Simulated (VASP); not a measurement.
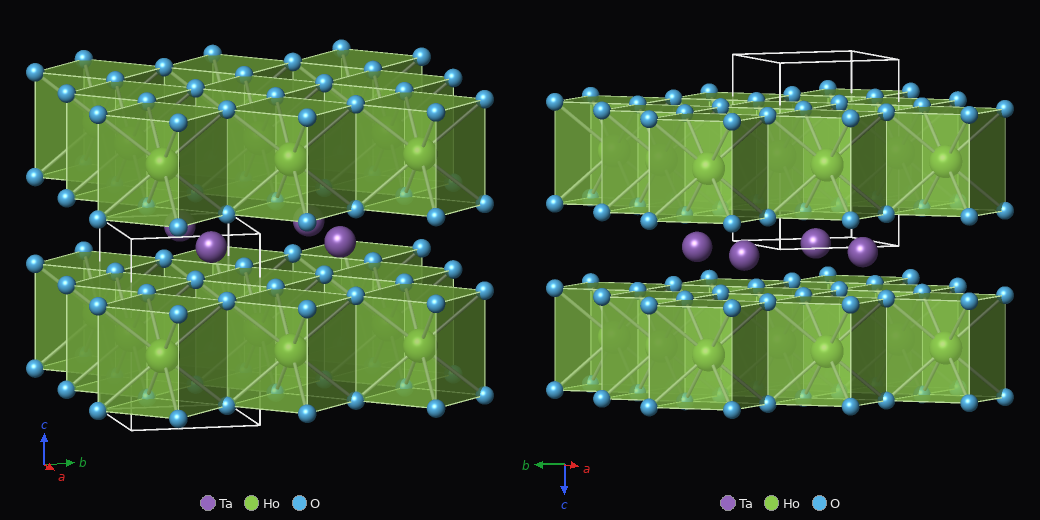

Polyhedra are drawn about Ho (bonds: Ho–O below 2.6 Å); other atoms are plain spheres. Two views of the same piece.

System HoTaO4 (space group P4/mmm, No. 123); source of the atomic positions: a cell listed in the Materials Project, as set up for an electronic-structure calculation.

### What figure surrounds each Ho atom, and what does it share with the other drawn polyhedra?

Ho: HoO8 cube, sharing edges with four neighbours.

### How do these polyhedra hang together as a whole?

They form layers of edge-sharing cubes parallel to (001). Their corner atoms also have Ta as close neighbours (those links are not drawn).

### How far apart are the centres of linked polyhedra?

Centre to centre across a shared edge: 3.59 Å.

Run time: the PBE single point behind this (6 atoms in its input) took 7.6 min (wall time) on one MPI rank of Intel Xeon 6975P-C (Granite Rapids). Command: `mpirun -np 1 vasp_std > vasp.out`. The host was shared, so the time is rough.
